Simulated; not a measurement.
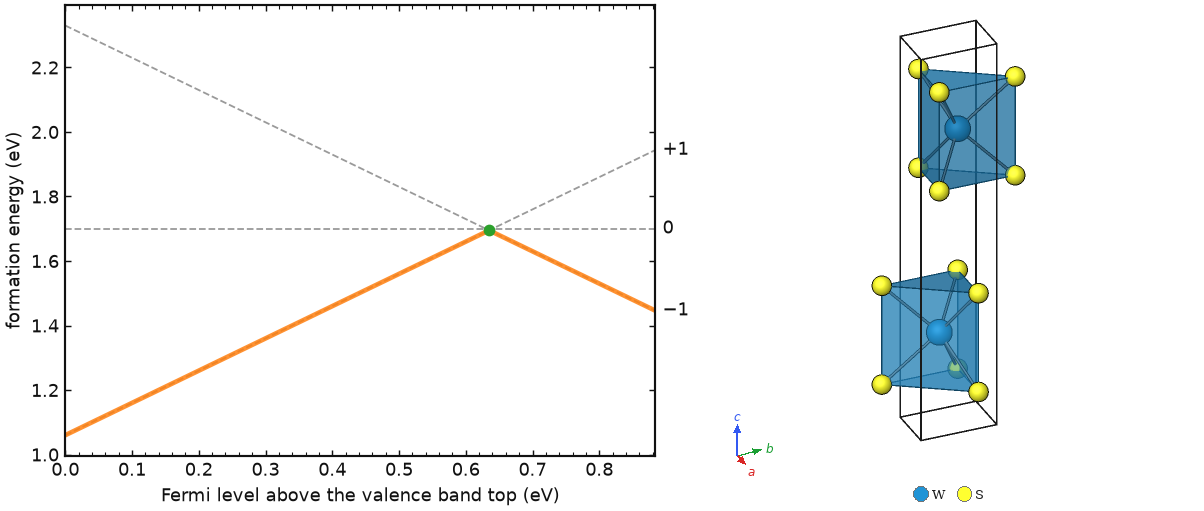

The figure shows the formation energy of each charge state against the Fermi level for interstitial (added H) in WS₂. The thick line follows the lowest charge state; the axis spans the host's computed gap. The cell is drawn beside the plot.

Starting cell:
```
CELL_PARAMETERS angstrom
3.15410 0.00000 0.00000
-1.57710 2.73160 0.00000
0.00000 0.00000 12.14500
ATOMIC_POSITIONS crystal
W 0.33333 0.66667 0.75020
W 0.66667 0.33333 0.24980
S 0.33333 0.66667 0.12010
S 0.66667 0.33333 0.62050
S 0.33333 0.66667 0.37950
S 0.66667 0.33333 0.87990
```

Computed with an electronic-structure code: charge states of a point defect in a periodic supercell, each relaxed, energies over the elements' standard states with the Fermi level at the host's valence band top, point-charge and potential alignment terms added, no band filling term, levels over that top; plane waves with PAW datasets; energies extrapolated to zero smearing. Level: PBE with D3(BJ), allowed.

| setting | value |
| --- | --- |
| host atoms in supercell | 24 |
| wave cutoff | 420 eV |
| k mesh | 3×3×2 |
| occupations | Gaussian |
| smearing width | 0.01 eV |
| k shift | (0, 0, 0.5) (mesh steps) |
| start displacement | 0.06 Å |
| defect kind | interstitial |
| added element | H |
| defect place | (0, 0, 0.5) (fraction of the host cell vector) |
| host gap | 0.884 eV |
| static dielectric xx yy zz | (14.17, 14.17, 6.65) |

> At which Fermi levels does the stable charge change?

The stable charge changes at 0.64 eV (+1/−1) above the valence band top.

> Which charge is stable in p-type, intrinsic and n-type conditions?

Of the charges run, the lowest is +1 at the valence band top, +1 at mid-gap and −1 at the conduction band bottom, 0.88 eV higher.

Keep in mind: a crossing between the sampled k points may be missed; charged cell in a neutralising background; coarse k mesh; fractional moment from partly filled bands; narrow smearing for a metal; odd k mesh can miss points on the zone edge; random start near the defect, other minima possible; small supercell.

Wall time of the runs: PBE+D3(BJ) single point (24 atoms), 1.3 s on 4 threads of AMD EPYC 9R45 (Zen 5); PBE+D3(BJ) relaxation (3 runs, 25 atoms), 2.2 to 18 min each on 4 threads of Arm Neoverse V2. Launch command: `dft run input.yaml --threads 4 --pin off --max-ram 10240MiB --backend cpu --events-out ev --progress --plain --runs-dir out`. The times give a sense of scale, and aren't a controlled comparison. The machines were shared with other jobs. The program was a development build.
